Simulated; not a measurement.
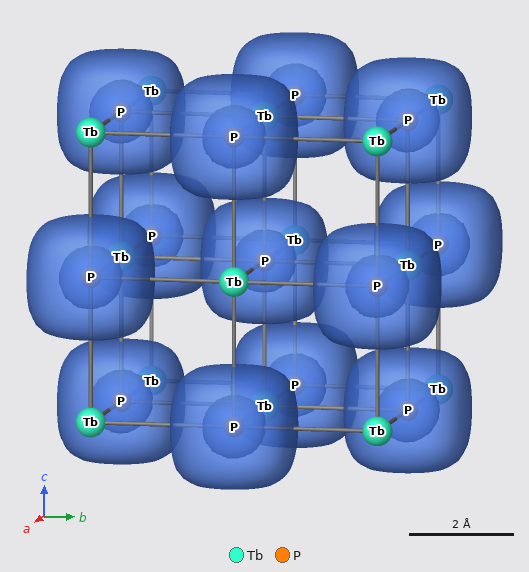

Figure 1: TbP. Isosurface of the electron localisation function at 0.65 (blue), seen slightly off an axis. Core shells and regions of very low density are left out. Sticks mark near contacts.

Space group Fm-3m; no Hubbard U on the f states and no spin–orbit coupling.

The calculation used Kohn-Sham DFT of a periodic cell, PBE, built-in PAW.

```yaml
crystal:
  lattice:
    - [5.68800, 0.00000, 0.00000]
    - [0.00000, 5.68800, 0.00000]
    - [0.00000, 0.00000, 5.68800]
  atoms:
    - { symbol: Tb, position: [0.00000, 0.00000, 0.00000] }
    - { symbol: Tb, position: [0.50000, 0.50000, 0.00000] }
    - { symbol: Tb, position: [0.50000, 0.00000, 0.50000] }
    - { symbol: Tb, position: [0.00000, 0.50000, 0.50000] }
    - { symbol: P, position: [0.50000, 0.00000, 0.00000] }
    - { symbol: P, position: [0.00000, 0.50000, 0.00000] }
    - { symbol: P, position: [0.00000, 0.00000, 0.50000] }
    - { symbol: P, position: [0.50000, 0.50000, 0.50000] }
```

What do the ELF domains correspond to?

Answer. The surface consists of four regions wrapped around P (the valence shell of each), counted in one cell of 8 atoms. Regions shared between cells count once. Along the contacts the grid gives the following. Tb–P (2.84 Å): the ELF peaks at about 0.85 in the valence shell of P, 0.9 Å from its nucleus, and drops to about 0.15 between the two atoms.

Time and hardware: the PBE single point behind this (2 atoms in its input) took 1.3 s of wall time on 2 threads of AMD EPYC 7R43 (Zen 3), with a peak memory of 0.38 GiB. Launch command: `dft run input.yaml --threads 2 --pin off --max-ram 5632MiB --backend cpu --events-out ev --progress --plain --runs-dir out`. The host was shared, so the time is rough. The program was a development build.
